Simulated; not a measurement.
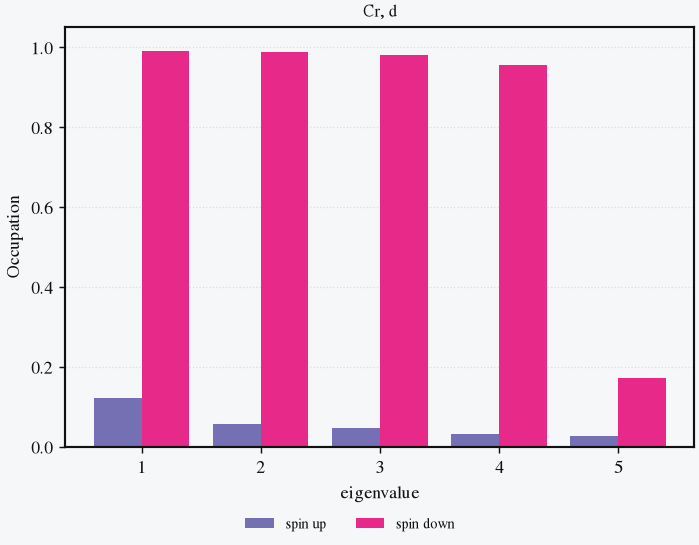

What does the plot show?

Eigenvalues of the local occupation matrix of the d shell (Löwdin-orthogonalised atomic projectors). System: CrF2, space group P2_1/c, 6 atoms in the cell, a database entry, rescaled. Method: DFT with r2SCAN, PAW plane waves, Ueff = 1.6 eV on Cr d, spin-polarised, 4×4×5 k mesh, 500 eV cutoff.

Counting eigenvalues over 0.6 as filled, Cr has 4 filled d states (d⁴), 0 up and 4 down, high spin; the eigenvalues sum to 4.4. The small eigenvalues come from mixing with neighbours' orbitals.

The run behind this (6 atoms in its input) needed 2.2 min of wall time on one thread of Arm Neoverse V2, with a peak memory of 0.81 GiB. The host was shared, so the time is rough. The program was a development build.
